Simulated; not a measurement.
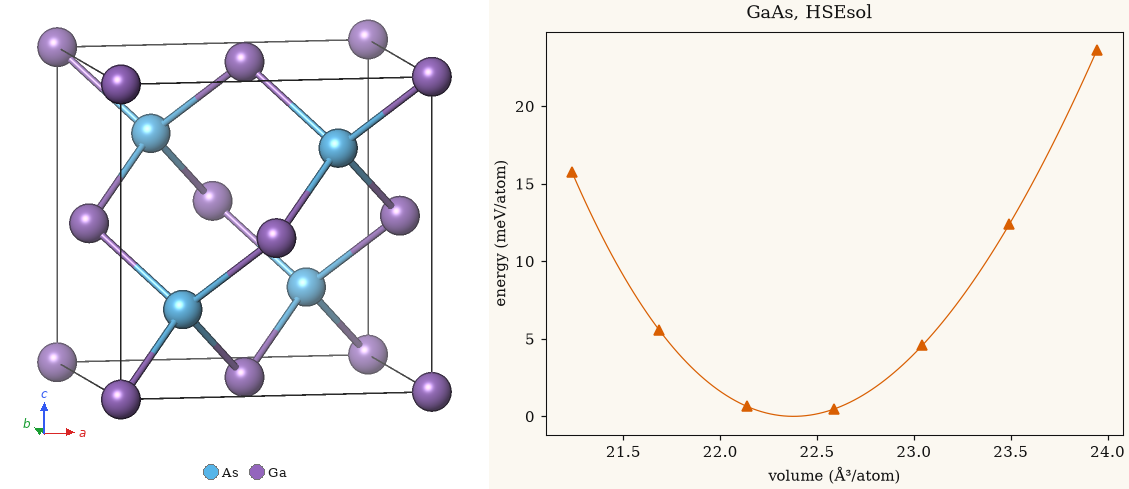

The picture above shows the energy against volume for GaAs, space group F-43m (No. 216). The conventional cell is drawn beside the plot.

Starting cell:
```cif
data_structure
_symmetry_space_group_name_H-M 'P 1'
_symmetry_Int_Tables_number 1
_cell_length_a 3.9978
_cell_length_b 3.9978
_cell_length_c 3.9978
_cell_angle_alpha 60.000
_cell_angle_beta 60.000
_cell_angle_gamma 60.000
_cell_volume 45.18
loop_
_atom_site_label
_atom_site_type_symbol
_atom_site_fract_x
_atom_site_fract_y
_atom_site_fract_z
_atom_site_occupancy
As1 As 0.75000 0.75000 0.75000 1
Ga1 Ga 0.00000 0.00000 0.00000 1
```

Computed with an electronic-structure code: plane-wave DFT, no spin polarisation; energies at scaled volumes of the given cell, shape and fractions fixed, counted from the fit's minimum, third-order Birch-Murnaghan fit. Level: HSEsol.

k mesh 4×4×4; occupations Fermi–Dirac; smearing width 0.05 eV; potentials built-in PAW; wave cutoff 420 eV; density cutoff 1680 eV.

From this curve and the settings, what does the calculation give for the pressure at the same points?

The pressure falls from 4.61 GPa at volume 21.23 Å³/atom to −4.55 GPa at 23.95 Å³/atom, and changes sign near 22.38 Å³/atom.

```tsv
volume (Å³/atom)	pressure (GPa)
21.23	4.61
21.69	2.63
22.14	0.86
22.59	-0.73
23.04	-2.14
23.49	-3.41
23.95	-4.55
```

Caveats: coarse k mesh.

Time and hardware: the HSEsol equation of state behind this (2 atoms in its input) needed 74 s of wall time on 2 threads of Arm Neoverse V1. The host was shared with other jobs. The program was a development build.
